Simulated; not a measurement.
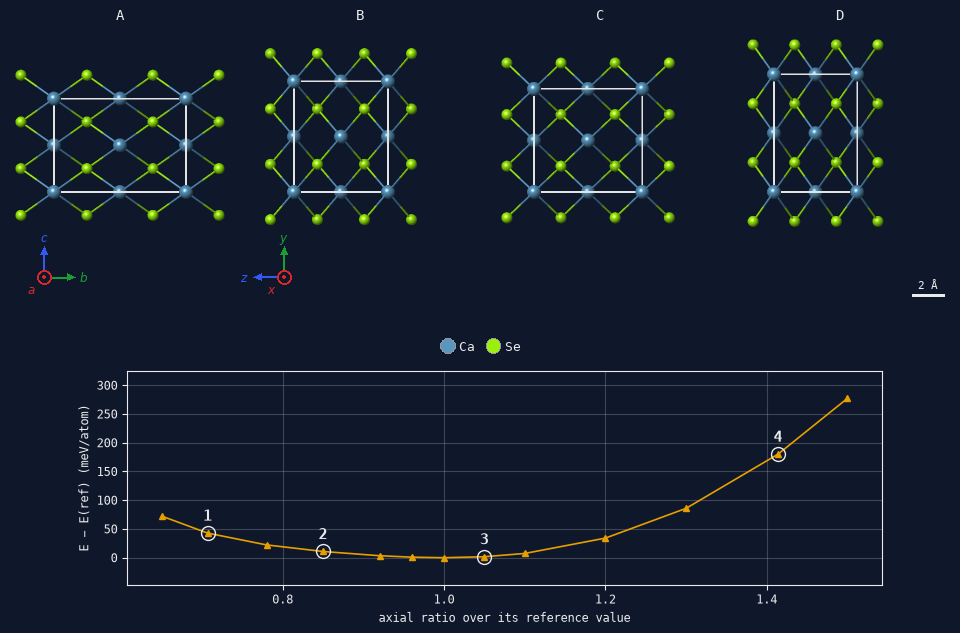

A scan of crystalline CaSe (F-43m): the ratio of the cell's length along z to its lengths across, counted as 1 for the reference, is changed at fixed volume (a tetragonal or Bain path), with the atoms kept at their fractional coordinates. x, y and z are the Cartesian axes of the input. The frames are shuffled; the numbered points of the plot belong to them. Style: ball-and-stick. Shown: the conventional cell (4 times the calculation's cell), along the a axis. Lengths and directions refer to the drawn axes.

Method: DFT LDA, scalar-relativistic, plane waves, PAW. Settings: plane-wave cutoff 420 eV; k-point mesh 8 × 8 × 8; occupations gaussian; smearing width 0.05 eV; no spin polarisation. Energies (free energies at the smearing named) are counted from the cell as listed in its source, which wasn't relaxed.

Q: Which frame belongs to which numbered point?

A: Point 1 is frame D (the relative ratio 0.707, 42.8 meV/atom); 2 is frame B (the relative ratio 0.85, 10.8 meV/atom); 3 is frame C (the relative ratio 1.05, 1.7 meV/atom); 4 is frame A (the relative ratio 1.414, 180.2 meV/atom). Of the computed points the lowest is at the relative ratio 1.00, 0.0 meV/atom. The end points stand at 72.4 meV/atom (0.65) and 277.2 meV/atom (1.50). The unrelaxed reference is under a pressure of −2.7 GPa. The distortion takes the space group from F-43m to I-4m2. At the relative ratio 1.50 the cell of the drawing goes a 6.600 → 5.766 Å, b 6.600 → 8.648 Å, c 6.600 → 5.766 Å.

Cost: 13 of the runs behind this (LDA single point; inputs of 2 atoms) took 2.3 to 5.9 s of wall time each (median 4.5 s), on one thread (processor not recorded). Launch command: `dft run input.yaml --threads 1 --pin off --max-ram 1228MiB --backend cpu --events-out ev --progress --plain --runs-dir out`. The program was a development build.
